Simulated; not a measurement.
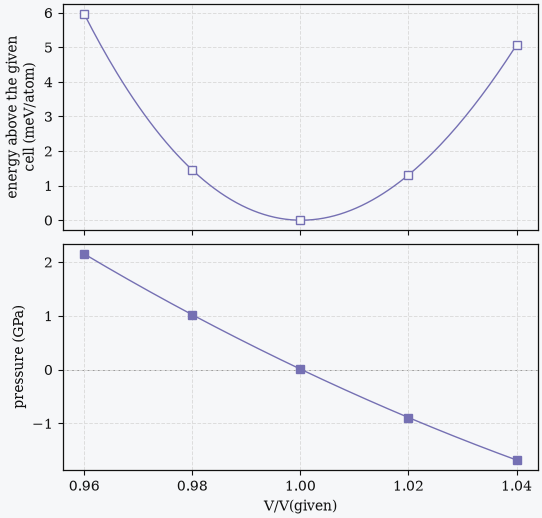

How it was computed, with an electronic-structure code: plane-wave density functional theory, PAW datasets, Gaussian smearing 0.05 eV: equation of state, the given zero-pressure cell scaled in volume with shape and atoms relaxed (as far as symmetry leaves them free). Level: BLYP, no spin polarisation. The state reached is without moments.

- exact exchange fraction: 0
- fraction rule: fixed
- exchange screening: 0 1/Å
- wave cutoff: 420 eV
- k mesh: 8×8×8

Cell as given: a = 4.151 Å, b = 4.151 Å, c = 4.151 Å, α = 125.01°, β = 125.01°, γ = 81.51°; 2 atoms.

**Figure.** Energy above the given cell and pressure against V/V(given) for GeAs, space group I4mm (No. 107).

V(given) is 23.10 Å³/atom.

The energy above the given cell is 5.96 meV/atom at V/V(given) 0.96 and 5.07 meV/atom at 1.04; the lowest computed point is at V/V(given) 1.00 (0.00 meV/atom). The pressure falls from 2.15 GPa at V/V(given) 0.96 to −1.68 GPa at 1.04, and changes sign near 1.00. The bulk modulus is 47.6 GPa. The bulk modulus pressure slope is 4.53. The gap on the k mesh is 0 eV.

Input of one of the runs behind the figure:
```
crystal:
  lattice:
    - [-1.916337324, 1.916337324, 3.1444992725]
    - [1.916337324, -1.916337324, 3.1444992725]
    - [1.916337324, 1.916337324, -3.1444992725]
  atoms:
    - { symbol: Ge, position: [0.0019575337, 0.0019575337, 0.0] }
    - { symbol: As, position: [0.4120424663, 0.4120424663, 0.0] }
basis:
  ecutwfc: 420
  ecutrho_ratio: 4
kpoints:
  mp_grid: { grid: [8, 8, 8] }
hamiltonian:
  xc: blyp
scf:
  occupations: { method: gaussian, width: 0.05 }
output:
  forces: true
  stress: true
  eigenvalues: true
relax:
  f_tol: 0.01
  max_steps: 40
  cell: { stress_tol: 0.1, fix: [volume] }
```

Launched with:
```bash
dft run input.yaml --threads 4 --pin off --max-ram 8192MiB --backend cpu --events-out ev --progress --plain --runs-dir out
```

Cost: 5 of the runs behind this (BLYP fixed-volume relaxation; inputs of 2 atoms) took 3.3 to 7 s of wall time each (median 6.7 s), on 4 threads of Arm Neoverse V2. The hosts were shared, so the times are rough. The program was a development build.
